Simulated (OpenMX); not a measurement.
One cell, run at 4 values of the k-point mesh.
- system: Ca (P-1, 1 atom in the cell)
- method: OpenMX 3.8.5, Kohn-Sham DFT of a periodic cell, PBE, OpenMX 2013 PBE set; Fermi–Dirac smearing of 0.05 eV
ΔE is the free energy less its value at the densest setting, 11×11×11.
Dashed lines or grey bands mark the tolerance: 1 meV/atom.
Values: 3×3×3, 5×5×5, 9×9×9 and 11×11×11.

> How do the results converge (to 1 meV/atom)?

The free energy at the last setting but one, 9×9×9, is still more than 1 meV/atom from the densest setting's value, so the scan doesn't show it converged. It is off by 49 meV/atom at 3×3×3, 6.3 meV/atom at 5×5×5 and 2.5 meV/atom at 9×9×9 (always above it). The system is metallic at this level, and the Fermi surface makes the k-point sum converge slowly and unevenly.

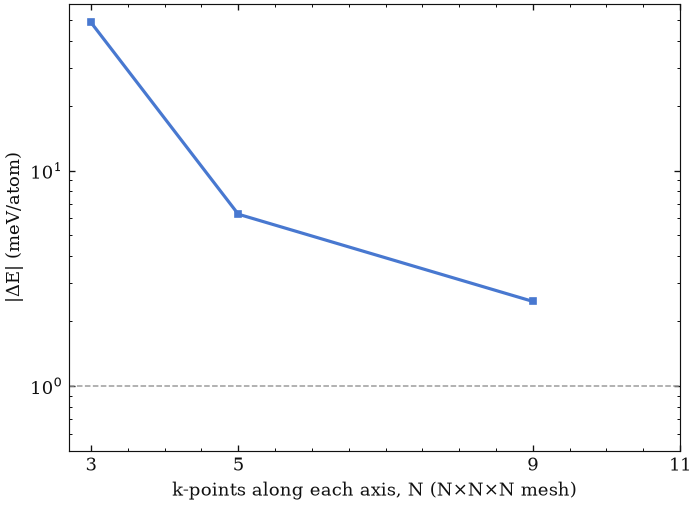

Run times: 4 timed runs behind this (PBE single point) took 22 to 40 s of wall time each, on one thread of Arm Neoverse V1 or Intel Xeon Platinum 8259CL (Skylake/Cascade Lake). Launch command: `openmx Ca.dat -nt 1 > Ca.std`. The hosts were shared, so the times are rough.
